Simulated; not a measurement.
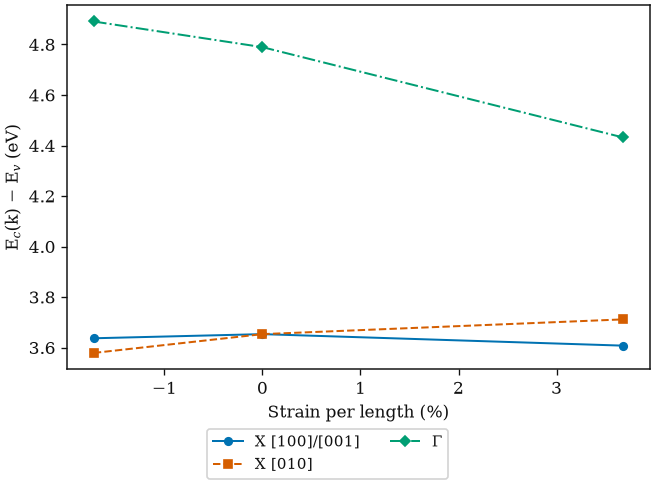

Lowest conduction level at each named k point, counted from the valence-band top at Γ.

System: rocksalt CaO, space group Fm-3m, 2 atoms in the primitive cell, relaxed with r2SCAN; unstrained, cubic a = 4.795 Å. The cell is strained along y with the other two lengths held; symmetry fixes the atoms. Points keep the names of the unstrained cell; those that the strain makes unlike carry their directions on the cubic axes x, y, z. Level of theory: PBE, built-in PAW set, no spin polarisation, no spin-orbit coupling, 10×10×10 k mesh, 420 eV cutoff, Fermi-Dirac smearing of 0.02 eV.

> How does the strain split the X points of the conduction band?

Unstrained, the X points are equivalent. At +3.68 % the lowest conduction level is 3.61 eV at X [100]/[001] and 3.71 eV at X [010] above the valence top, a splitting of 0.10 eV, or 28 meV for each 1 % of strain on average.

The values:
```csv
strain,X [100]/[001] (eV),X [010] (eV),Γ (eV)
−1.72 %,3.64,3.58,4.89
0 %,3.65,3.65,4.79
+3.68 %,3.61,3.71,4.43
```

The strain splits the threefold valence top at Γ, and levels count from its highest part. LDA, GGA and most meta-GGA functionals understate gaps. The usual form of CaO is rocksalt.

Run times: 3 timed runs behind this (PBE single point; inputs of 2 atoms) took 0.55 to 1.2 s of wall time each, on 4 threads of AMD EPYC 9R45 (Zen 5) or Intel Xeon Platinum 8488C (Sapphire Rapids). Launch command: `dft run input.yaml --threads 4 --pin off --max-ram 5529MiB --backend cpu --events-out ev --progress --plain --runs-dir out`. The hosts were shared, and the program was a development build.
